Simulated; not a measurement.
System: CoB$_{2}$W$_{2}$.

```
Co B W
1.0
     3.16190    0.00000    0.00000
     0.00000    4.52610    0.00000
     0.00000    0.00000    7.04696
Co B W
2 4 4
Cartesian
  0.0000 0.0000 0.0000
  1.5810 2.2630 3.5235
  0.0000 0.9376 3.5235
  1.5810 3.2007 0.0000
  1.5810 1.3254 0.0000
  0.0000 3.5885 3.5235
  1.5810 0.0000 2.1059
  0.0000 2.2630 5.6294
  0.0000 2.2630 1.4176
  1.5810 0.0000 4.9410
```

Space group Immm; computed without spin polarisation.

Method: DFT PBEsol, scalar-relativistic, plane waves, PAW.

> Predict the valence pseudo-density and electron localisation function between the atoms.

B–B (1.88 Å): the density is about 0.64 e/Å³ at the midpoint; the ELF peaks at about 0.70 between the atoms.
W–W (2.84 Å): ρ at the midpoint is about 0.39 e/Å³; the ELF is about 0.35 at the midpoint.
B–W (2.49 Å): the density is about 0.39 e/Å³ at the midpoint; the ELF peaks at about 0.65 in the valence shell of B, 0.8 Å from its nucleus, and is about 0.25 at the midpoint.

> Does the calculation make it a metal, or give it a gap?

It has no gap at the Fermi level at this level of theory.

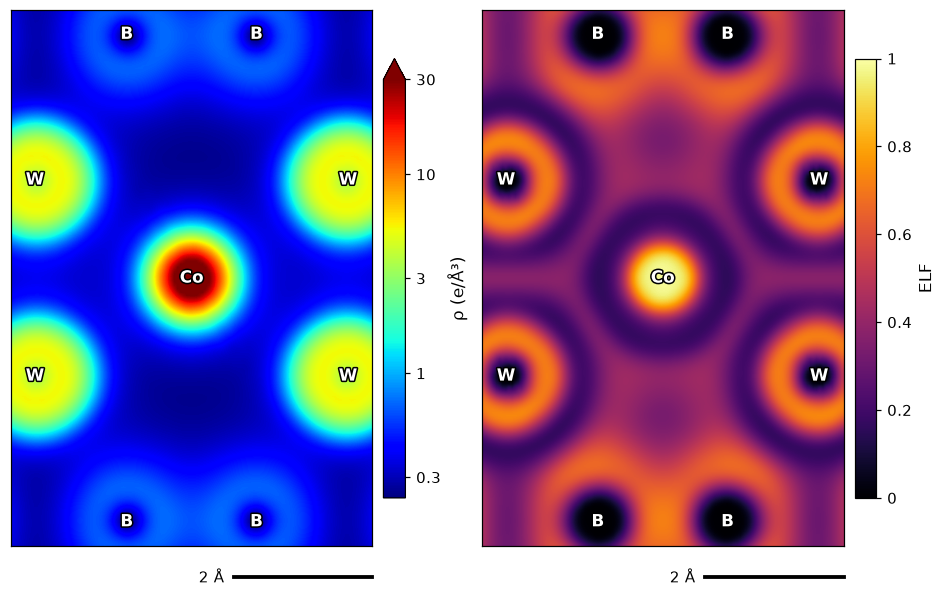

Computed valence pseudo-density and electron localisation function on the (100) plane of the conventional cell, in this order. 

Cost: a run of the PBEsol cell relaxation behind this (5 atoms in its input) took 2.9 min of wall time on one thread of Arm Neoverse V1, with a peak memory of 0.77 GiB. The command was `dft run input.yaml --threads 1 --pin off --max-ram 2560MiB --backend cpu --events-out ev --progress --plain --runs-dir out`. The host was shared, and the program was a development build.
